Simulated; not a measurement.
Input structure:

```
Al Ga As
1.0
     4.15119    0.00000    0.00000
    -2.07559    3.59503    0.00000
     0.00000    0.00000   20.31414
Al Ga As
3 3 6
Direct
  0.00000 0.00000 0.00033
  0.66667 0.33333 0.33367
  0.33333 0.66667 0.66700
  0.33333 0.66667 0.16648
  0.00000 0.00000 0.49982
  0.66667 0.33333 0.83315
  0.66667 0.33333 0.20854
  0.33333 0.66667 0.04131
  0.33333 0.66667 0.54187
  0.00000 0.00000 0.37464
  0.00000 0.00000 0.87521
  0.66667 0.33333 0.70798
```

**Summarise the structure in words.**

Formula: AlGaAs2. Its lattice is rhombohedral (trigonal R), its space group R3m (No. 160). Cell content: 3 Al, 3 Ga, 6 As, that is 3 formula units. The polyhedra are AlAs4 tetrahedra; they share corners. About every Al there are four As in a tetrahedral arrangement at 2.54 Å. Each Ga atom is coordinated by four As in a tetrahedral arrangement at 2.54 Å. As takes two kinds of site: 3a with three Ga and one Al in a tetrahedral arrangement (2.54 Å to Ga, 2.54 Å to Al); 3a with three Al and one Ga in a tetrahedral arrangement (2.54 Å to Al, 2.54 Å to Ga). The bonds build a three-dimensional framework.

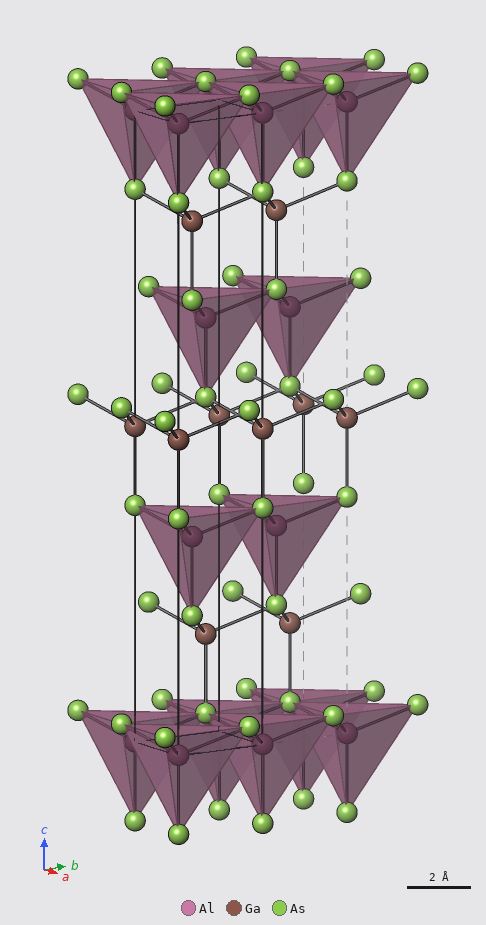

We look at a polyhedral model of the crystal slightly off an axis. One conventional unit cell is drawn solid; the view covers 1×2×1 cells. Some atoms of the next cells are drawn as well. Colours: aluminium pink, gallium brown, arsenic green.

It goes back to a structure listed in the Materials Project. The cell was then strained or its atoms displaced on purpose. An electronic-structure calculation with the program was run on it.

At this level of theory the cell isn't at rest (stretched, at -6 GPa), so its distances can differ from those at equilibrium, the more so the softer the solid.

The r2SCAN single point behind this (4 atoms in its input) needed 24 s on 4 threads of Arm Neoverse N1, with a peak memory of 0.67 GiB. Launch command: `dft run input.yaml --threads 4 --pin off --max-ram 3686MiB --backend cpu --events-out ev --progress --plain --runs-dir out`. The host was shared, and the program was a development build.
